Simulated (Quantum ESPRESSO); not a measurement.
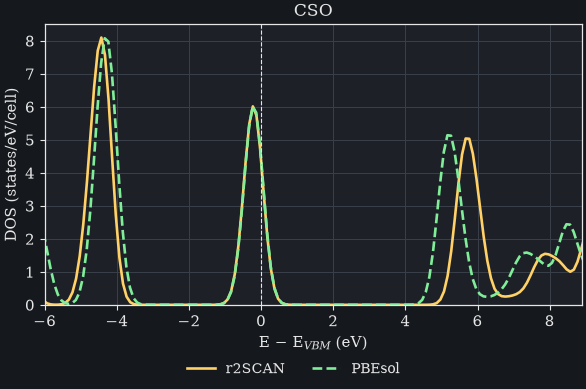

Total densities of states of CSO, space group Cm (No. 8), 3 atoms in the primitive cell (a = 4.46 Å, b = 4.46 Å, c = 4.24 Å, α = 97.34°, β = 97.34°, γ = 108.73°), by two methods on the same cell. The DOS curves are built from the levels of the k mesh with Gaussians 0.55 eV wide, which also blur the band edges; ripples of that width can come from the mesh. Each is counted from its own valence-band top.

Question: What changes from one method to the other?

Answer: r2SCAN gives a gap of 5.40 eV and PBEsol gives a gap of 4.89 eV.

Settings. r2SCAN: SG15 PBE 1.2, no spin polarisation, no spin-orbit coupling, 6×6×6 k mesh, 1197 eV cutoff, Fermi-Dirac smearing of 0.05 eV (Quantum ESPRESSO 7.5). PBEsol: GBRV 1.5 PBEsol, no spin polarisation, no spin-orbit coupling, 7×7×7 k mesh, 612 eV cutoff, Fermi-Dirac smearing of 0.05 eV (Quantum ESPRESSO 7.5).

Gaps are the smallest over all k points computed. LDA, GGA and most meta-GGA functionals understate gaps. The cell comes from a database of computed structures, and whether it is the stable form of this composition wasn't checked. r2SCAN: the potentials were made for another functional.

Wall time of the runs with 3 atoms in the input: PBEsol band structure, 38 s on 2 MPI ranks; r2SCAN band structure, 2.1 min on 4 MPI ranks. They ran on Intel Xeon 6975P-C (Granite Rapids). The times give a sense of scale, and aren't a controlled comparison. The hosts were shared with other jobs.
